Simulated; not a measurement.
## Energy of AlNi3 along a strain of the cell

System: AlNi3 (4 atoms in the cell).
Method: DFT PBEsol, scalar-relativistic, plane waves, PAW, no spin polarisation.

The 5 runs differ only in the geometry, by a strain of the cell at fixed fractional positions. Against run 3, the strain is εxx = η and εyy = η. The structure derives from a Materials Project entry.

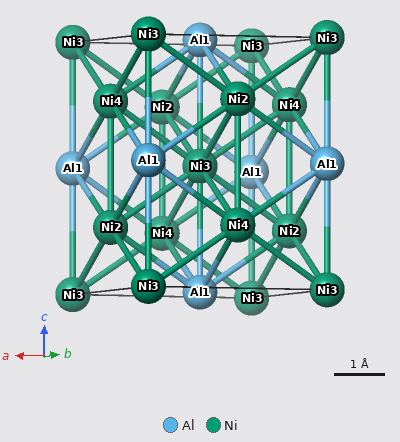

Figure 1. The structure of run 3 (ball-and-stick view of the cell 2 times as large as that of the calculation, set on its symmetry axes, seen at an oblique angle; atoms are numbered from 1 in the order of the input). An atom can appear more than once, as a periodic image.

## Input of run 3
```yaml
crystal:
  lattice:
    - [0.0, 2.7984078593, 2.5745352306]
    - [2.7984078593, 0.0, 2.5745352306]
    - [2.7984078593, 2.7984078593, 0.0]
  atoms:
    - { symbol: Al, position: [0.5, 0.5, 0.5] }
    - { symbol: Ni, position: [0.25, 0.25, 0.25] }
    - { symbol: Ni, position: [0.0, 0.0, 0.0] }
    - { symbol: Ni, position: [0.75, 0.75, 0.75] }
basis:
  ecutwfc: 420
kpoints:
  mp_grid: { grid: [14, 14, 14] }
hamiltonian:
  xc: pbesol
scf:
  occupations: { method: gaussian, width: 0.15 }
output:
  forces: true
  stress: true
  eigenvalues: true
```

Command:
```bash
dft run input.yaml --threads 2 --pin off --max-ram 5120MiB --backend cpu --events-out ev --progress --plain --runs-dir out
```

Run 4 differs from it as follows:
```diff
-    - [0.0, 2.7984078593, 2.5745352306]
-    - [2.7984078593, 0.0, 2.5745352306]
-    - [2.7984078593, 2.7984078593, 0.0]
+    - [0.0, 2.9103441737, 2.5745352306]
+    - [2.9103441737, 0.0, 2.5745352306]
+    - [2.9103441737, 2.9103441737, 0.0]
```

## Results, with one run withheld

| run | strain parameter η (%) | free energy per atom, from the lowest run given (meV) | pressure (GPa) |
| --- | --- | --- | --- |
| 1 | −8.0000 | 486.27 | 88.44 |
| 2 | −4.0000 | 169.54 | 48.32 |
| 3 | 0.0000 | 7.40 | 20.62 |
| 4 | 4.0000 | ? | ? |
| 5 | 8.0000 | 0.00 | −10.89 |

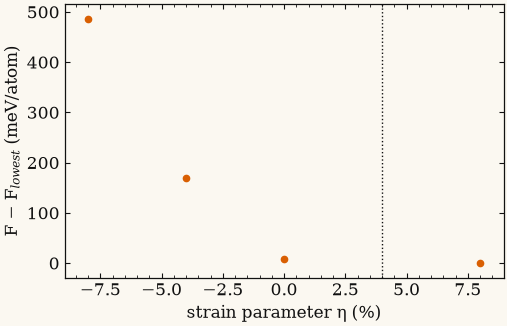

Figure 2. Free energy per atom of the runs given; the dotted line marks run 4.

What should run 4 give?

A quadratic polynomial in the coordinate, fitted to the 4 runs given, misses them by at most 10.68 meV per atom. With x = η + 1.0000, it reads F = 33.234 − 37.633 x + 3.7877 x² (meV per atom). At run 4 it gives −60.24 meV per atom, and the run itself gives −38.93. The fit has its minimum at η = 3.9678 %. The fit misses that run by 21.31 meV per atom.

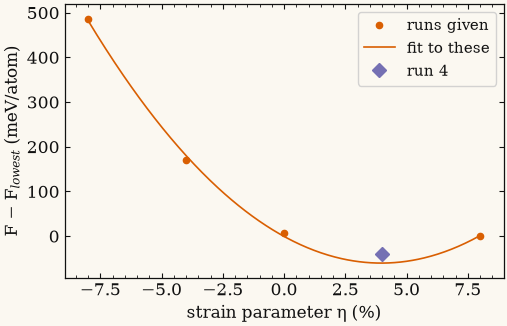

Figure 3. The fit and the withheld run.

## Output, shortened to warnings, some set-up lines, iterations and results (run 4)
```
Basis set: ecut = 420 eV, 861 PW (Γ), exchange–correlation on 54×54×60 points (8 copies of the dense FFT grid, shifted against one another)
Symmetry: 16 space group operations
k-points: 244 of 2744
Initial density: superposition of atomic densities (neutral atoms: chi_scale 0, normalization atom), corrected by the library's trained network
[...]
SCF iter   1: F=—  HF=-17941.012281 eV  |F-HF|=—  |Δ(HF+E_count)|=         —  Δρ=2.55e-2  dr2=1.60e-1  ethr=1.77e-3  ⟨swp⟩=5.2  Hψ=28396  notcnv=0
SCF iter   2: F=—  HF=-17940.988016 eV  |F-HF|=—  |Δ(HF+E_count)|=   2.43e-2  Δρ=6.44e-3  dr2=1.18e-2  ethr=2.81e-4  ⟨swp⟩=3.0  Hψ=17676  notcnv=0  defer=240
SCF iter   3: F=—  HF=-17940.986137 eV  |F-HF|=—  |Δ(HF+E_count)|=   1.88e-3  Δρ=1.75e-3  dr2=1.11e-3  ethr=2.08e-5  ⟨swp⟩=1.0  Hψ=8270  notcnv=0  defer=242
SCF iter   4: F=—  HF=-17940.985902 eV  |F-HF|=—  |Δ(HF+E_count)|=   2.34e-4  Δρ=3.22e-4  dr2=2.16e-5  ethr=1.94e-6  ⟨swp⟩=2.0  Hψ=12194  notcnv=0  defer=242
SCF iter   5: F=—  HF=-17940.985916 eV  |F-HF|=—  |Δ(HF+E_count)|=   1.33e-5  Δρ=1.12e-4  dr2=4.40e-6  ethr=3.79e-8  ⟨swp⟩=2.0  Hψ=12892  notcnv=0  defer=242
SCF iter   6: F=—  HF=-17940.985915 eV  |F-HF|=—  |Δ(HF+E_count)|=   1.07e-6  Δρ=4.41e-5  dr2=9.14e-7  ethr=7.72e-9  ⟨swp⟩=1.5  Hψ=10068  notcnv=0  defer=242
SCF iter   7: F=-17940.985914 eV  HF=-17940.985914 eV  |F-HF|=6.09e-8  |Δ(HF+E_count)|=   1.67e-7  Δρ=1.25e-5  dr2=6.78e-8  ethr=1.75e-10  ⟨swp⟩=7.1  Hψ=38230  notcnv=0
SCF 1 converged in 7 iterations: F = -17940.985914 eV  dr2 = 6.78e-8
SCF converged after 7 iterations
Free energy (F): -17940.985914 eV
Harris-Foulkes:  -17940.985914 eV  (|F-HF|=6.09e-8)
Internal energy: -17940.949815 eV  (E = F + TS)
E sigma→0 (E₀):  -17940.967865 eV
Entropy (-TS):   -0.036099 eV (-9.025 meV/atom)
Fermi energy:    16.432888 eV
--- Per-component energies (eV) ---
  E_band       = -897.455290
  E_kinetic    = 881.857539
  E_local      = -11823.657181  (includes V_loc(G=0)·N_el)
  E_nonlocal   = 1924.698539
  E_hartree    = 5032.559926
  E_xc         = -295.964945
  E_vxc        = -361.233562  (∫ρ·V_xc dr)
  E_paw        = -5245.117938  (= ΣΔE_a)
  E_vpaw       = -1584.247517  (= ΣTr[D̂ρ^β])
  E_aug_tail   = 0.001601  (compensation charges beyond the density's cutoff)
  E_ewald      = -8415.938362
  E_core_change = 0.611006  (= ΣΔE_core)
  E_smearing   = -0.036099  (= −TS)
  E_closure    = -0.000000  (closes the sum)
  Σ components = -17940.985914   (vs F -17940.985914, Δ=0.00e0)
--- Forces (eV/Å), atoms counted from 1 ---
  atom   1  Al    -0.00000000     0.00000000    -0.00000000
  atom   2  Ni    -0.00000000    -0.00000000     0.00000000
  atom   3  Ni    -0.00000000     0.00000000     0.00000000
  atom   4  Ni     0.00000000     0.00000000     0.00000000
  max |Σ_I F_I| component: 1.39e-17 eV/Å
--- Stress (GPa, compression-positive) ---
       -0.150727       0.000000       0.000000
        0.000000      -0.150727      -0.000000
        0.000000       0.000000       5.498044
  P = ⅓ Tr σ = 1.7322 GPa (17.322 kbar)
```

Notes: The run has no spin polarisation, so a magnetic state may lie lower.

Timing: 5 timed runs behind this (PBEsol single point; inputs of 4 atoms) took 3.4 to 10 s of wall time each (median 9.1 s), on 2 threads of Intel Xeon Platinum 8488C (Sapphire Rapids). The hosts were shared with other jobs. The program was a development build.
